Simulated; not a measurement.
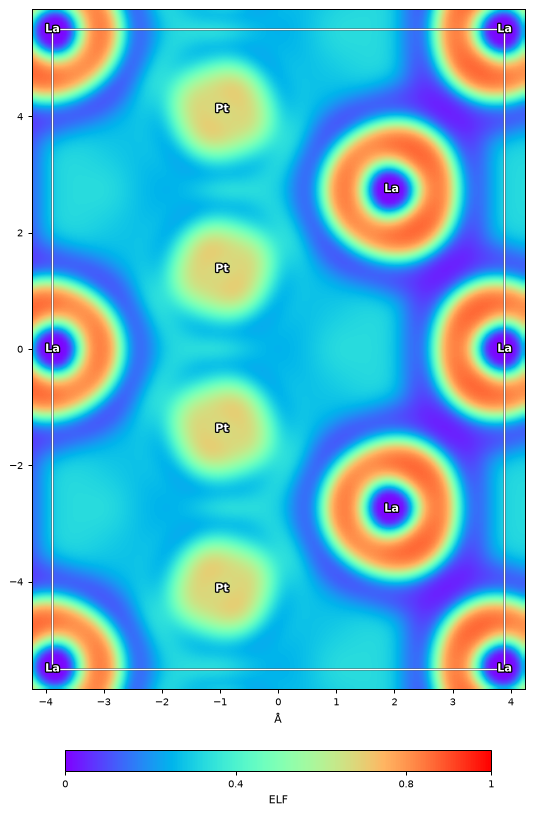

*LaPt₂. Electron localisation function on the (110) plane of the conventional cell.*

Space group Fd-3m; computed pressure about 5 GPa in this cell.

The calculation used DFT, PBE, PAW, plane waves, scalar-relativistic.

In a PAW calculation such maps are meaningful between the atoms, not at the nuclei.

```yaml
crystal:
  lattice:
    - [7.77400, 0.00000, 0.00000]
    - [0.00000, 7.77400, 0.00000]
    - [0.00000, 0.00000, 7.77400]
  atoms:
    - { symbol: La, position: [0.00000, 0.00000, 0.00000] }
    - { symbol: La, position: [0.50000, 0.50000, 0.00000] }
    - { symbol: La, position: [0.50000, 0.00000, 0.50000] }
    - { symbol: La, position: [0.00000, 0.50000, 0.50000] }
    - { symbol: La, position: [0.25000, 0.25000, 0.25000] }
    - { symbol: La, position: [0.75000, 0.75000, 0.25000] }
    - { symbol: La, position: [0.75000, 0.25000, 0.75000] }
    - { symbol: La, position: [0.25000, 0.75000, 0.75000] }
    - { symbol: Pt, position: [0.62500, 0.12500, 0.12500] }
    - { symbol: Pt, position: [0.12500, 0.62500, 0.12500] }
    - { symbol: Pt, position: [0.12500, 0.12500, 0.62500] }
    - { symbol: Pt, position: [0.62500, 0.62500, 0.62500] }
    - { symbol: Pt, position: [0.62500, 0.37500, 0.37500] }
    - { symbol: Pt, position: [0.12500, 0.87500, 0.37500] }
    - { symbol: Pt, position: [0.12500, 0.37500, 0.87500] }
    - { symbol: Pt, position: [0.62500, 0.87500, 0.87500] }
    - { symbol: Pt, position: [0.87500, 0.37500, 0.12500] }
    - { symbol: Pt, position: [0.37500, 0.87500, 0.12500] }
    - { symbol: Pt, position: [0.37500, 0.37500, 0.62500] }
    - { symbol: Pt, position: [0.87500, 0.87500, 0.62500] }
    - { symbol: Pt, position: [0.87500, 0.12500, 0.37500] }
    - { symbol: Pt, position: [0.37500, 0.62500, 0.37500] }
    - { symbol: Pt, position: [0.37500, 0.12500, 0.87500] }
    - { symbol: Pt, position: [0.87500, 0.62500, 0.87500] }
```

Q: Read the bonding off the picture.

A: Atoms in the plane: La and Pt. Pt–Pt (2.75 Å): the ELF is about 0.30 at the midpoint: no localised pair shows between them. La–Pt (3.22 Å): the ELF is about 0.20 at the midpoint: no shared electron pair shows on this line. La–La (3.37 Å): the ELF is about 0.05 at the midpoint; no localised pair shows between them. The features right at La and Pt lie inside the PAW spheres, where the map follows smoothed inner orbitals and isn't to be read closely.

Q: Does the calculation make it a metal, or give it a gap?

A: It has no gap at the Fermi level in this calculation.

The run behind this (6 atoms in its input) took 4 s on 2 threads of Arm Neoverse V2, with a peak memory of 0.46 GiB. Launch command: `dft run input.yaml --threads 2 --pin off --max-ram 5120MiB --backend cpu --events-out ev --progress --plain --runs-dir out`. The host was shared with other jobs. The program was a development build.
